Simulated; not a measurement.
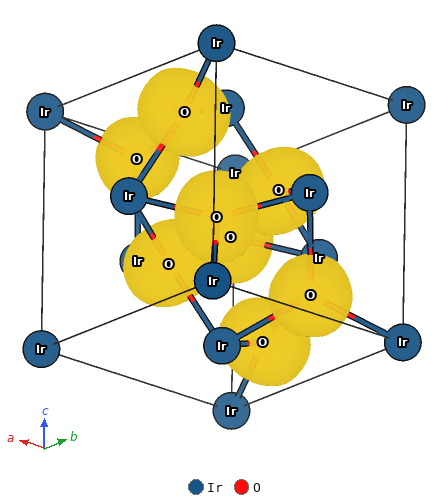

Figure. IrO$_{2}$. Isosurface of the electron localisation function at 0.6 (yellow), seen at an oblique angle. Only the valence region is drawn (cores and ρ < 0.01 e/Å³ removed). Sticks mark near contacts.

Space group P2₁/c; a cell that goes back to a database of computed crystals (as listed there, or changed since), not necessarily the ambient phase; computed pressure about 3 GPa in this cell.

Level of theory: Kohn-Sham DFT of a periodic cell, PBE, built-in PAW.

In a PAW calculation such maps are meaningful between the atoms, not at the nuclei.

> Where are the electrons localised?

At this value the surface marks out eight regions wrapped around O (the valence shell of each), counted in one cell of 12 atoms. Any copies at cell faces, edges or corners count once. Profiles from the grid: Ir–O (1.99 Å): the ELF peaks at about 0.85 in the valence shell of O, 0.6 Å from its nucleus, and is about 0.20 at the midpoint; no localised pair shows between them.

> Does the calculation make it a metal, or give it a gap?

It has no gap at the Fermi level in this calculation; for some compounds with open d or f shells that is a failure of the functional, or of the magnetic order tried, and not a property.

The PBE single point behind this (12 atoms in its input) took 5.1 s on 4 threads of Arm Neoverse V2, with a peak memory of 0.62 GiB. Launch command: `dft run input.yaml --threads 4 --pin off --max-ram 11264MiB --backend cpu --events-out ev --progress --plain --runs-dir out`. The host was shared with other jobs. The program was a development build.
